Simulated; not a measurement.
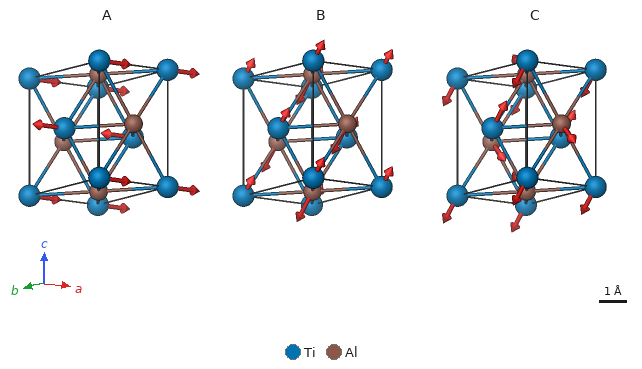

Three modes of crystalline TiAl at the zone centre of a doubled cell, in no order (one member of each degenerate set). Displacements are drawn as red arrows; their common scale and sign are arbitrary. Style: ball-and-stick. Shown: the cell of the calculation, from a free direction.

Level of theory: DFT PBEsol, scalar-relativistic, plane waves, PAW. Set-up: plane-wave cutoff 420 eV; k-point mesh 20 × 14 × 14; occupations gaussian; smearing width 0.15 eV; no spin polarisation.

Rank the modes by frequency, softest first.

C (121i cm⁻¹), A (216 cm⁻¹), B (323 cm⁻¹). C, doubly degenerate: Atoms of one kind move against one another, with no net shift of any sublattice; the kinetic energy is shared as Ti 63 %, Al 37 %. A, non-degenerate: The Al atoms stay at rest; all motion is along a of the drawn cell; atoms of one kind move against one another, with no net shift of their sublattice. B, triply degenerate: The Al sublattice moves against the Ti sublattice, along [0 1 −1] of the drawn cell; the kinetic energy is shared as Al 64 %, Ti 36 %. The crystal is metallic in this run.

The PBEsol phonon run behind this needed 38 s of wall time on 2 threads of AMD EPYC 9R45 (Zen 5), with a peak memory of 1.2 GiB. The command was `dft run input.yaml --threads 2 --pin off --max-ram 5120MiB --backend cpu --events-out ev --progress --plain --runs-dir out`. The host was shared, and the program was a development build.
